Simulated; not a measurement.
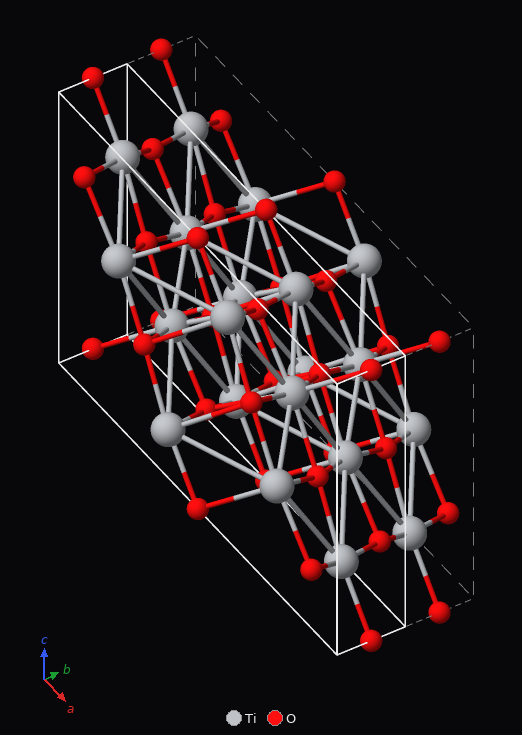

Structure drawing (ball-and-stick), viewed slightly off an axis. The picture spans 1×2×1 cells, one conventional unit cell being drawn with solid lines. Cell: a = 9.728 Å, b = 4.123 Å, c = 6.544 Å, α = 90.00°, β = 132.27°, γ = 90.00°.

The solid is Ti4O5. Space group: C2/m (No. 12). Lattice: base-centred monoclinic. In the cell are 8 Ti, 10 O, which makes 2 formula units. Coordination numbers (contacts within bonding distance): Ti 12 and O 4 to 5 (mean 4.8). Some metal-metal contacts may not be counted.

The structure was taken from a structure listed in the Materials Project. The cell was then strained or its atoms displaced on purpose. The program was used for an electronic-structure calculation on it.

At this level of theory the run's own cell isn't at rest (stretched, at -17 GPa and forces up to 0.7 eV/Å), so its distances can differ from those at equilibrium, the more so the softer the solid.

Cost: the PBEsol single point behind this (9 atoms in its input) took 18 s of wall time on 2 threads of AMD EPYC 9R45 (Zen 5), with a peak memory of 1.6 GiB. The host was shared, so the time is rough. The program was a development build.
